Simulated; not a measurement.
# What a change does: single-point calculation on TaN

System: TaN (P-62m, 6 atoms in the cell).
Method of the first run: DFT PBEsol, scalar-relativistic, plane waves, PAW, no spin polarisation.

The structure derives from an entry of the Crystallography Open Database. Text and figures count atoms from 1; the logs count them from 0 in places.

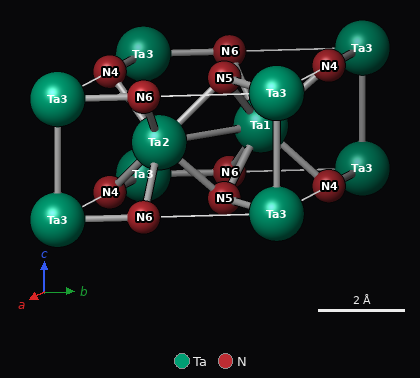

Figure 1. The input geometry (ball-and-stick view of the cell of the calculation, seen slightly off an axis; atoms are numbered from 1 in the order of the input). An atom can appear more than once, as a periodic image.

Input file, the first run:
```yaml
crystal:
  lattice:
    - [5.1960008669, 0.0, 0.0]
    - [-2.5980004334, 4.4998687488, 0.0]
    - [0.0, 0.0, 2.911]
  atoms:
    - { symbol: Ta, position: [0.3333333333, 0.6666666667, 0.5] }
    - { symbol: Ta, position: [0.6666666667, 0.3333333333, 0.5] }
    - { symbol: Ta, position: [0.0, 0.0, 0.0] }
    - { symbol: "N", position: [0.39285, 0.0, 0.0] }
    - { symbol: "N", position: [0.60715, 0.60715, 0.0] }
    - { symbol: "N", position: [0.0, 0.39285, 0.0] }
basis:
  ecutwfc: 420
kpoints:
  mp_grid: { grid: [6, 6, 6] }
hamiltonian:
  xc: pbesol
scf:
  occupations: { method: gaussian, width: 0.1 }
output:
  forces: true
  stress: true
  eigenvalues: true
```

Launched with:
```bash
dft run input.yaml --threads 1 --pin off --max-ram 2560MiB --backend cpu --events-out ev --progress --plain --runs-dir out
```

Hardware: 1 thread of Intel Xeon @ 2.50GHz (Skylake/Cascade Lake), 189 GiB of memory available, shared host.

Output, shortened to warnings, some set-up lines, iterations and results (the first run):
```
Basis set: ecut = 420 eV, 1287 PW (Γ), exchange–correlation on 72×72×40 points (8 copies of the dense FFT grid, shifted against one another)
Symmetry: 12 space group operations
k-points: 28 of 216 (time reversal used)
Initial density: superposition of atomic densities (neutral atoms: chi_scale 0, normalization atom), corrected by the library's trained network
[...]
SCF iter   1: F=—  HF=-30562.990202 eV  |F-HF|=—  |Δ(HF+E_count)|=         —  Δρ=1.19e-2  dr2=8.92e-2  ethr=1.77e-3  ⟨swp⟩=5.5  Hψ=3798  notcnv=0
SCF iter   2: F=—  HF=-30562.973121 eV  |F-HF|=—  |Δ(HF+E_count)|=   1.71e-2  Δρ=4.57e-3  dr2=9.65e-3  ethr=1.65e-4  ⟨swp⟩=2.1  Hψ=1433  notcnv=0
SCF iter   3: F=—  HF=-30562.971943 eV  |F-HF|=—  |Δ(HF+E_count)|=   1.18e-3  Δρ=2.25e-3  dr2=2.66e-3  ethr=1.79e-5  ⟨swp⟩=2.1  Hψ=1242  notcnv=0
SCF iter   4: F=—  HF=-30562.971480 eV  |F-HF|=—  |Δ(HF+E_count)|=   4.63e-4  Δρ=3.32e-4  dr2=5.05e-5  ethr=4.93e-6  ⟨swp⟩=2.0  Hψ=1282  notcnv=0
SCF iter   5: F=—  HF=-30562.971528 eV  |F-HF|=—  |Δ(HF+E_count)|=   4.78e-5  Δρ=9.97e-5  dr2=1.30e-5  ethr=9.35e-8  ⟨swp⟩=2.0  Hψ=1304  notcnv=0
SCF iter   6: F=—  HF=-30562.971525 eV  |F-HF|=—  |Δ(HF+E_count)|=   2.24e-6  Δρ=2.23e-5  dr2=1.78e-7  ethr=2.41e-8  ⟨swp⟩=2.0  Hψ=1193  notcnv=0
SCF iter   7: F=-30562.971525 eV  HF=-30562.971525 eV  |F-HF|=1.84e-9  |Δ(HF+E_count)|=   2.34e-8  Δρ=3.00e-6  dr2=4.33e-9  ethr=1.85e-10  ⟨swp⟩=7.1  Hψ=3535  notcnv=0
SCF 1 converged in 7 iterations: F = -30562.971525 eV  dr2 = 4.33e-9
SCF converged after 7 iterations
Free energy (F): -30562.971525 eV
Harris-Foulkes:  -30562.971525 eV  (|F-HF|=1.84e-9)
Internal energy: -30562.968064 eV  (E = F + TS)
E sigma→0 (E₀):  -30562.969795 eV
Entropy (-TS):   -0.003462 eV (-0.577 meV/atom)
Fermi energy:    19.529998 eV
--- Per-component energies (eV) ---
  E_band       = -225.219933
  E_kinetic    = 1496.131418
  E_local      = -2035.824657  (includes V_loc(G=0)·N_el)
  E_nonlocal   = 188.477263
  E_hartree    = 687.252556
  E_xc         = -832.531719
  E_vxc        = -843.463218  (∫ρ·V_xc dr)
  E_paw        = -25186.293942  (= ΣΔE_a)
  E_vpaw       = -405.046355  (= ΣTr[D̂ρ^β])
  E_aug_tail   = 0.000824  (compensation charges beyond the density's cutoff)
  E_ewald      = -4880.905045
  E_core_change = 0.725236  (= ΣΔE_core)
  E_smearing   = -0.003462  (= −TS)
  E_closure    = -0.000000  (closes the sum)
  Σ components = -30562.971525   (vs F -30562.971525, Δ=0.00e0)
--- Forces (eV/Å), atoms counted from 1 ---
  atom   1  Ta    -0.00000000    -0.00000000     0.00000000
  atom   2  Ta    -0.00000000     0.00000000     0.00000000
  atom   3  Ta    -0.00000000    -0.00000000     0.00000000
  atom   4  N      0.02497157    -0.00000000     0.00000000
  atom   5  N     -0.01248578    -0.02162601     0.00000000
  atom   6  N     -0.01248578     0.02162601     0.00000000
  max |Σ_I F_I| component: 8.33e-17 eV/Å
--- Stress (GPa, compression-positive) ---
       -2.975508       0.000000       0.000000
       -0.000000      -2.975508       0.000000
        0.000000       0.000000      -5.444736
  P = ⅓ Tr σ = -3.7986 GPa (-37.986 kbar)
```

The input of the second run differs as follows (lines with − go, lines with + come):
```diff
-    - [5.1960008669, 0.0, 0.0]
-    - [-2.5980004334, 4.4998687488, 0.0]
-    - [0.0, 0.0, 2.911]
+    - [5.1789208687, 0.0, 0.0]
+    - [-2.5894604343, 4.4850770365, 0.0]
+    - [0.0, 0.0, 2.8959972784]
-    - { symbol: "N", position: [0.39285, 0.0, 0.0] }
-    - { symbol: "N", position: [0.60715, 0.60715, 0.0] }
-    - { symbol: "N", position: [0.0, 0.39285, 0.0] }
+    - { symbol: "N", position: [0.39337094, 0.0, 0.0] }
+    - { symbol: "N", position: [0.60662906, 0.60662906, 0.0] }
+    - { symbol: "N", position: [0.0, 0.39337094, 0.0] }
-  mp_grid: { grid: [6, 6, 6] }
+  mp_grid: { grid: [12, 12, 12] }
```

What does this change do to the results?

With the same functional and potentials, the second run lies 2.9 meV per atom lower (other lines of the input change too). The pressure goes from −3.80 to 0.00 GPa. The largest force goes from 0.025 to 0.000 eV/Å. The volume per atom goes from 11.34 to 11.21 Å³. The number of SCF iterations is the same. The irreducible k-points go from 28 to 133. On the same kind of shared host the second run took about 4.3 times as long.

Output, shortened to warnings, some set-up lines, iterations and results (the second run):
```
Basis set: ecut = 420 eV, 1287 PW (Γ), exchange–correlation on 72×72×40 points (8 copies of the dense FFT grid, shifted against one another)
Symmetry: 12 space group operations
k-points: 133 of 1728 (time reversal used)
Initial density: superposition of atomic densities (neutral atoms: chi_scale 0, normalization atom), corrected by the library's trained network
[...]
SCF iter   1: F=—  HF=-30563.007622 eV  |F-HF|=—  |Δ(HF+E_count)|=         —  Δρ=1.20e-2  dr2=8.62e-2  ethr=1.77e-3  ⟨swp⟩=5.5  Hψ=18035  notcnv=0
SCF iter   2: F=—  HF=-30562.991665 eV  |F-HF|=—  |Δ(HF+E_count)|=   1.60e-2  Δρ=4.94e-3  dr2=1.29e-2  ethr=1.60e-4  ⟨swp⟩=2.3  Hψ=6855  notcnv=0
SCF iter   3: F=—  HF=-30562.989764 eV  |F-HF|=—  |Δ(HF+E_count)|=   1.90e-3  Δρ=2.18e-3  dr2=2.91e-3  ethr=2.39e-5  ⟨swp⟩=1.5  Hψ=5056  notcnv=0
SCF iter   4: F=—  HF=-30562.989095 eV  |F-HF|=—  |Δ(HF+E_count)|=   6.69e-4  Δρ=3.78e-4  dr2=6.53e-5  ethr=5.38e-6  ⟨swp⟩=2.0  Hψ=5996  notcnv=0
SCF iter   5: F=—  HF=-30562.989141 eV  |F-HF|=—  |Δ(HF+E_count)|=   4.59e-5  Δρ=6.48e-5  dr2=2.44e-6  ethr=1.21e-7  ⟨swp⟩=2.2  Hψ=6250  notcnv=0
SCF iter   6: F=—  HF=-30562.989141 eV  |F-HF|=—  |Δ(HF+E_count)|=   1.98e-7  Δρ=1.68e-5  dr2=1.95e-7  ethr=4.52e-9  ⟨swp⟩=2.5  Hψ=6909  notcnv=0
SCF iter   7: F=-30562.989141 eV  HF=-30562.989141 eV  |F-HF|=1.90e-9  |Δ(HF+E_count)|=   1.85e-8  Δρ=3.05e-6  dr2=5.29e-9  ethr=1.85e-10  ⟨swp⟩=9.0  Hψ=17490  notcnv=0
SCF 1 converged in 7 iterations: F = -30562.989141 eV  dr2 = 5.29e-9
SCF converged after 7 iterations
Free energy (F): -30562.989141 eV
Harris-Foulkes:  -30562.989141 eV  (|F-HF|=1.90e-9)
Internal energy: -30562.986913 eV  (E = F + TS)
E sigma→0 (E₀):  -30562.988027 eV
Entropy (-TS):   -0.002228 eV (-0.371 meV/atom)
Fermi energy:    19.905330 eV
--- Per-component energies (eV) ---
  E_band       = -212.402995
  E_kinetic    = 1498.828761
  E_local      = -2013.180519  (includes V_loc(G=0)·N_el)
  E_nonlocal   = 189.033159
  E_hartree    = 681.510784
  E_xc         = -833.348888
  E_vxc        = -844.525742  (∫ρ·V_xc dr)
  E_paw        = -25186.737600  (= ΣΔE_a)
  E_vpaw       = -405.581636  (= ΣTr[D̂ρ^β])
  E_aug_tail   = 0.000835  (compensation charges beyond the density's cutoff)
  E_ewald      = -4899.818681
  E_core_change = 0.725236  (= ΣΔE_core)
  E_smearing   = -0.002228  (= −TS)
  E_closure    = -0.000000  (closes the sum)
  Σ components = -30562.989141   (vs F -30562.989141, Δ=0.00e0)
--- Forces (eV/Å), atoms counted from 1 ---
  atom   1  Ta    -0.00000000    -0.00000000     0.00000000
  atom   2  Ta     0.00000000    -0.00000000     0.00000000
  atom   3  Ta     0.00000000     0.00000000     0.00000000
  atom   4  N     -0.00000374    -0.00000000     0.00000000
  atom   5  N      0.00000187     0.00000323     0.00000000
  atom   6  N      0.00000187    -0.00000323     0.00000000
  max |Σ_I F_I| component: 3.04e-16 eV/Å
--- Stress (GPa, compression-positive) ---
       -0.002218       0.000000       0.000000
        0.000000      -0.002218       0.000000
        0.000000       0.000000      -0.000360
  P = ⅓ Tr σ = -0.0016 GPa (-0.016 kbar)
```

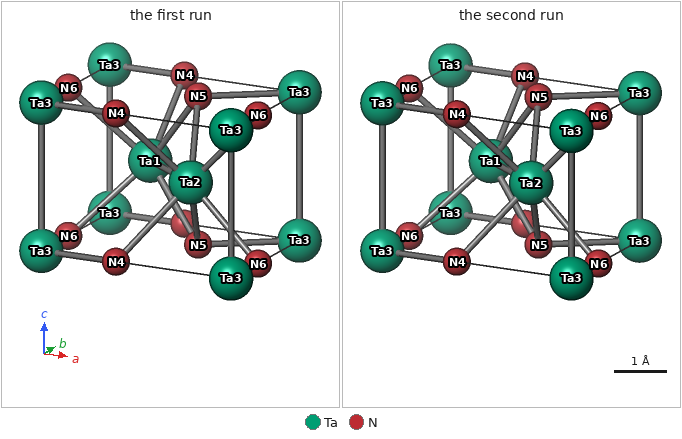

Figure 2. The two input geometries at one scale (ball-and-stick view of the cell of the calculation, seen slightly off an axis). The atoms keep their places relative to the cell (all moves are under 0.005 Å). Cell: a = b 5.196 → 5.179 Å (−0.3 %), c 2.911 → 2.896 Å (−0.5 %). Volume −1.2 %. Among the contacts that change: Ta1–Ta1 2.911 → 2.896 Å, Ta1–Ta2 3.000 → 2.990 Å, Ta1–N4 2.163 → 2.153 Å, Ta3–N4 2.041 → 2.037 Å.

The two runs side by side:

| quantity | the first run | the second run |
| --- | --- | --- |
| outcome | converged | converged |
| free energy per atom (eV) | −5093.8286 | −5093.8315 |
| energy per atom, smearing taken to zero (eV) | −5093.8283 | −5093.8313 |
| gap on the mesh (eV) | 0.00 | 0.00 |
| pressure (GPa) | −3.80 | 0.00 |
| volume per atom (Å³) | 11.34 | 11.21 |
| largest force (eV/Å) | 0.025 | 0.000 |
| SCF iterations | 7 | 7 |
| irreducible k-points | 28 | 133 |
| plane waves at Γ | 1287 | 1287 |
| wall time (shared host) | 9.6 s | 41 s |

For both runs: Spin–orbit coupling is left out, which matters for Ta.
